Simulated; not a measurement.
Single-point calculation of Si

System: Si (1 atom in the cell).
Method: DFT r2SCAN, scalar-relativistic, plane waves, PAW, no spin polarisation.

The structure derives from a Materials Project entry. It belongs to a series of runs on one base structure; here: strain +0.000 along x and y, +0.050 along z, atoms carried along. Figures and captions count atoms from 1; the log counts them from 0 in places.

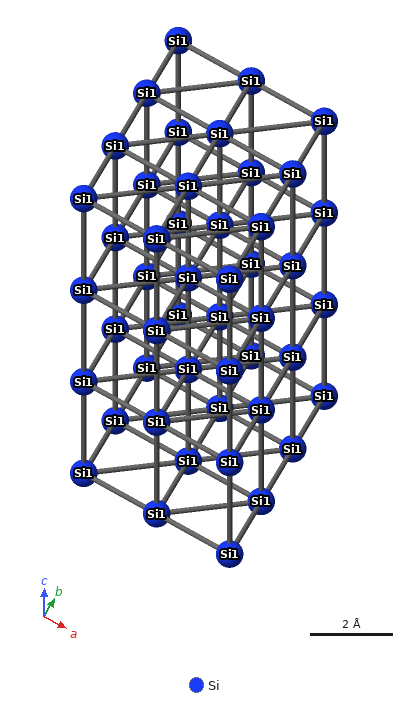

*The structure (ball-and-stick view of the cell of the calculation, repeated 2 × 3 × 3, seen at an oblique angle; atoms are numbered from 1 in the order of the input). An atom can appear more than once, as a periodic image.*

Near neighbours in the periodic cell (some may lie outside the picture): Si has 8 Si at 2.62 to 2.63 Å.

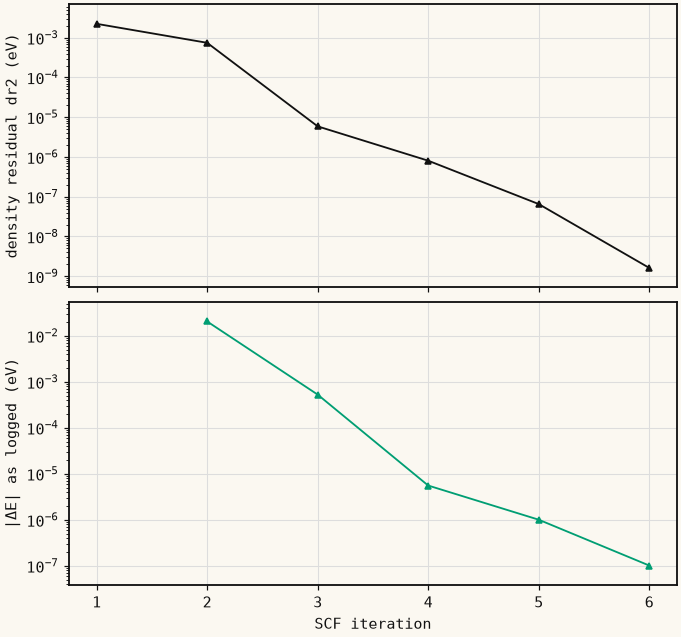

*Convergence of the self-consistent field: density residual dr2 and size of the energy change against the SCF iteration.*

The residual falls at every step.

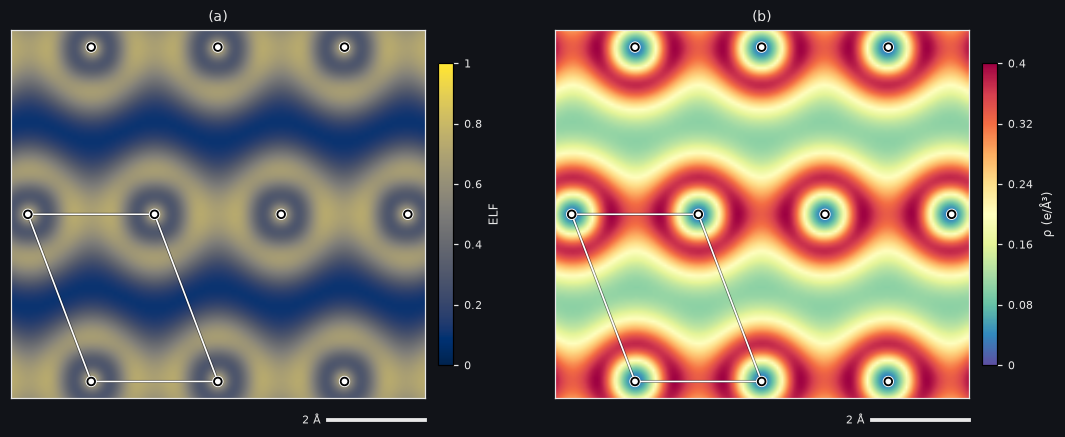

*(a) ELF; (b) valence electron density on the (101) plane of the conventional cell. Circles mark the nuclei in the plane (Si).*

The section cuts through Si sites. Si–Si (2.63 Å): the density is about 0.33 e/Å³ at the midpoint, a local maximum along the line; the ELF peaks at about 0.75 between the atoms, which marks a covalent bond. Away from the nuclei the density in this plane falls to 0.1 e/Å³ at its lowest. In a PAW calculation such maps are meaningful between the atoms, not at the nuclei.

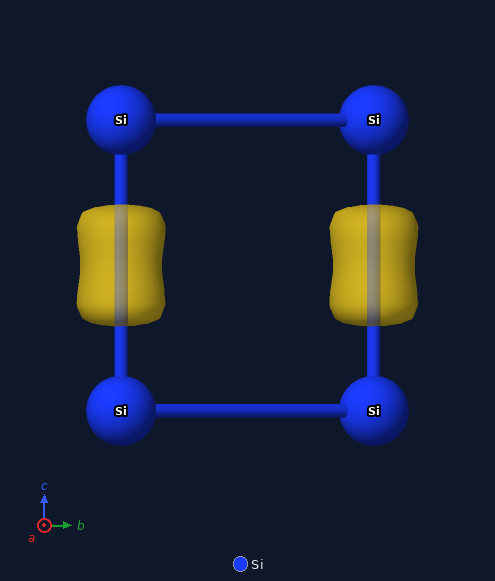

*Isosurface of the electron localisation function at 0.8 (yellow), seen along the a axis. Only the valence region is drawn (cores and ρ < 0.01 e/Å³ removed). Sticks mark near contacts. The outline is the cell set on symmetry axes.*

The ELF exceeds this value in one region between bonded Si–Si atoms (shared pairs), counted in one cell of 1 atoms.

The input that produced these results follows, with the program's output.

Input:
```yaml
crystal:
  lattice:
    - [2.6290009028, 0.0, 0.0]
    - [-1.3145004514, 2.2767815684, 0.0]
    - [0.0, 0.0, 2.6184890261]
  atoms:
    - { symbol: Si, position: [0.0, 0.0, 0.0] }
basis:
  ecutwfc: 500
kpoints:
  mp_grid: { grid: [24, 24, 24] }
hamiltonian:
  xc: r2scan
scf:
  occupations: { method: gaussian, width: 0.15 }
output:
  forces: true
  stress: true
  eigenvalues: true
  write_density: true
  write_potential: true
  elf: true
  volumetric_format: npy
```

Command:
```bash
dft run input.yaml --threads 2 --pin off --max-ram 5120MiB --backend cpu --events-out ev --progress --plain --runs-dir out
```

What the program printed:
```
Engine: dft, x86_64-unknown-linux-gnu
Pseudopotentials: kind: paw
Pseudopotential: Si, paw, valence charge 4, recommended cutoff 500 eV (meta_gga), Si.paw
Functional definition: r2SCAN
  parameter k0 = 0.174
  parameter k1 = 0.065
  parameter a1 = 4.9479
  exchange = r2scan_x(k0 = k0, k1 = k1, a1 = a1)
  correlation = r2scan_c
Crystal: 1 atoms, lattice volume = 15.673 Å³
Basis set: ecut = 500 eV, 405 PW (Γ), exchange–correlation on 80×80×80 points (64 copies of the dense FFT grid, shifted against one another)
Bands: 6, of which v1, the nominal top of the filled ones, is band 2 counted from 1 (1 counted from 0)
Symmetry: 24 space group operations
Space group: P6/mmm (ITA 191), of the structure as read, at distance tolerance 2.5e-5 Å
k-points: 793 of 13824
Non-local potential: Si, projectors of the file, l = 0: 2, l = 1: 2, l = 2: 2
PAW form: soft (Blöchl's): semilocal exchange-correlation on the pseudo side does not see the compensation charge
PAW frozen core: Si, regenerated for the run's functional (the file was generated under x = pbe(κ = 0.804, μ = 0.2195149727645171), c = pbe(β = 0.06672455060314922))
PAW one-centre angular grid: Si, 302 points (default); XC on 160 Gauss nodes
Initial density: superposition of atomic densities (neutral atoms: chi_scale 0, normalization atom), corrected by the library's trained network
Initial wavefunctions: pseudopotential atomic-orbital guess
Functional: x = r2scan, c = r2scan; τ floored in thin density (d = 2e-4 eV/Å³)
SCF iter   1: F=—  HF=-638.571356 eV  |F-HF|=—  |Δ(HF+E_count)|=         —  Δρ=4.32e-3  dr2=2.24e-3  dr2_τ=3.83e-3  ethr=1.77e-3  ⟨swp⟩=5.1  Hψ=45009  notcnv=0
preconditioner: auto → none  [metal: Δε(μ)=0.014 eV  Ē_g=14.229 eV  σ=0.150 eV  W_gap=0.05  n_scr=0 (ndim 8)  ℏωp=18.8 eV  f_vac=0.000  D(μ)=0.39/eV (n_scr^D=0)]
SCF iter   2: F=—  HF=-638.591821 eV  |F-HF|=—  |Δ(HF+E_count)|=   2.05e-2  Δρ=2.69e-3  dr2=7.46e-4  dr2_τ=3.43e-6  ethr=5.61e-5  ⟨swp⟩=2.0  Hψ=15746  notcnv=0  defer=98
SCF iter   3: F=—  HF=-638.592349 eV  |F-HF|=—  |Δ(HF+E_count)|=   5.28e-4  Δρ=1.74e-4  dr2=5.90e-6  dr2_τ=4.47e-7  ethr=1.87e-5  ⟨swp⟩=2.1  Hψ=6084  notcnv=0  defer=98
SCF iter   4: F=—  HF=-638.592355 eV  |F-HF|=—  |Δ(HF+E_count)|=   5.58e-6  Δρ=8.18e-5  dr2=8.07e-7  dr2_τ=1.44e-8  ethr=1.47e-7  ⟨swp⟩=1.9  Hψ=6092  notcnv=0  defer=98
iter 5 did not close the SCF: its close was put off for the readings that it lacked (scf_convergence_deferred on its scf_iter line)
SCF iter   5: F=-638.592356 eV  HF=-638.592356 eV  |F-HF|=9.46e-8  |Δ(HF+E_count)|=   1.01e-6  Δρ=2.43e-5  dr2=6.54e-8  dr2_τ=1.27e-9  ethr=2.02e-8  ⟨swp⟩=2.0  Hψ=6251  notcnv=0  defer=98
SCF iter   6: F=-638.592356 eV  HF=-638.592356 eV  |F-HF|=1.84e-9  |Δ(HF+E_count)|=   1.02e-7  Δρ=3.54e-6  dr2=1.62e-9  dr2_τ=2.45e-11  ethr=1.63e-9  ⟨swp⟩=5.6  Hψ=21314  notcnv=0
SCF 1 converged in 6 iterations: F = -638.592356 eV  dr2 = 1.62e-9
  greatest PAW one-centre occupation: 0.663 electrons in one spin orbital (limit 2), on the Si atom at site 0 (counted from 0), in its partial waves of l = 0
SCF converged after 6 iterations
Free energy (F): -638.592356 eV
Harris-Foulkes:  -638.592356 eV  (|F-HF|=1.84e-9)
Internal energy: -638.587962 eV  (E = F + TS)
E sigma→0 (E₀):  -638.590159 eV
Entropy (-TS):   -0.004394 eV (-4.394 meV/atom)
Fermi energy:    9.360417 eV
--- Per-component energies (eV) ---
  E_band       = 14.753910
  E_kinetic    = 40.452807
  E_local      = -2.289164  (includes V_loc(G=0)·N_el)
  E_nonlocal   = 24.234981
  E_hartree    = 1.315522
  E_xc         = -51.702640
  E_vxc        = -50.279526  (∫ρ·V_xc dr)
  E_paw        = -519.056543  (= ΣΔE_a)
  E_vpaw       = -2.072711  (= ΣTr[D̂ρ^β])
  E_aug_tail   = 0.000005  (compensation charges beyond the density's cutoff)
  E_vtau       = 2.076559  (kinetic-family band-sum trace: ∫τ·v_τ [+ j·A + Jᵃ·Aᵃ] dr)
  E_ewald      = -131.466495
  E_core_change = -0.076433  (= ΣΔE_core)
  E_smearing   = -0.004394  (= −TS)
  E_closure    = -0.000000  (closes the sum)
  Σ components = -638.592356   (vs F -638.592356, Δ=0.00e0)
--- Forces (eV/Å), atoms counted from 1 ---
  atom   1  Si     0.00000000     0.00000000     0.00000000
  max |Σ_I F_I| component: 5.14e-34 eV/Å
--- Stress (GPa, compression-positive) ---
       -0.822768       0.000000       0.000000
        0.000000      -0.822768       0.000000
        0.000000       0.000000     -13.005949
  P = ⅓ Tr σ = -4.8838 GPa (-48.838 kbar)
--- Band table (eV; the first three rows and the last of 793) ---
  k-point 0: bands = ["-4.9680", "15.6535", "16.5737", "20.8320", "20.8320", "22.6900"]
  k-point 1: bands = ["-4.9308", "14.5109", "17.7352", "20.8612", "20.8612", "22.7177"]
  k-point 2: bands = ["-4.8194", "13.0396", "19.2601", "20.9486", "20.9486", "22.8002"]
  k-point 792: bands = ["8.0711", "8.0711", "8.7662", "9.9955", "13.8802", "13.8802"]
```

Key numbers:

| quantity | value |
| --- | --- |
| outcome | converged |
| space group (tolerance 0.01 Å) | P6/mmm (191) |
| electrons treated | 4 |
| free energy | −638.5924 eV |
| Fermi energy | 9.360 eV |
| gap on the k-point mesh | none (metallic) |
| pressure | −4.88 GPa |
| largest force (length of the vector) | under 0.001 eV/Å |
| hardware | 2 threads of Intel Xeon (Sapphire Rapids), 32 GiB of memory available, shared host |
| wall time | 5.2 s (CPU time 10 s) |
| peak memory | 0.49 GiB |
